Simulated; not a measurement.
```
CELL_PARAMETERS angstrom
6.24616 0.00000 0.00000
0.00000 3.79273 0.00000
-1.64614 0.00000 6.28023
ATOMIC_POSITIONS crystal
Cl 0.16249 0.51010 0.29268
Cl 0.83751 0.01010 0.20732
Cl 0.83751 0.48990 0.70732
Cl 0.16249 0.98990 0.79268
F 0.37907 0.77999 0.35081
F 0.62093 0.27999 0.14919
F 0.62093 0.22001 0.64919
F 0.37907 0.72001 0.85081
```

Space group P2_1/c; not relaxed (largest force 0.6 eV/Å); the calculation finds a residual pressure of about 3 GPa at this fixed cell. The cell comes from a database of computed structures, not from a measurement.

These are results of DFT PBE, scalar-relativistic, plane waves, PAW, not measurements.

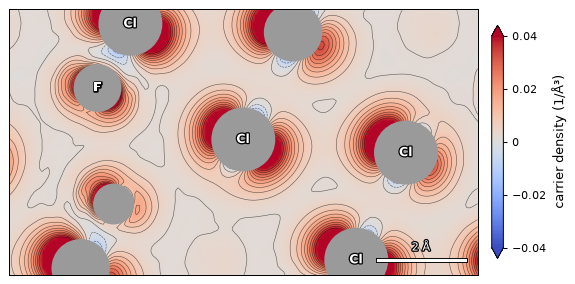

ClF. Where the hole sits when 0.5 electron is taken from the 8-atom cell of the calculation (uniform compensating background, atoms fixed); the change of density for each carrier, counted positive where the carrier is: a map on the (111) plane of the conventional cell, with grey discs over the atomic cores. Cores are masked to 0.7 Å (Cl) and 0.6 Å (F).

Core electrons are frozen (PAW), so the fields are smoothed inside the atomic spheres.

> Where does the doped charge go?

Summed over atomic cells sized by the Bader volumes, the hole divides as Cl about 70 % and F about 30 %; these cells fill 60 % (Cl) and 40 % (F) of the volume, so no element is strongly preferred. Over the whole cell, outside the cores, it is densest at the edge of the masked core of Cl. The counter-flow of charge adds up to under 0.1 e for each carrier. These are shares of the net change, screening included; the states that take the carrier can be more concentrated. This is very heavy doping, far beyond the dilute limit.

Of two timed runs behind this (inputs of 8 atoms), the shorter needed 63 s of wall time and the longer 65 s, on 2 threads of Arm Neoverse N1. Launch command: `dft run input.yaml --threads 2 --pin off --max-ram 4096MiB --backend cpu --events-out ev --progress --plain --runs-dir out`. The hosts were shared, so the times are rough. The program was a development build.
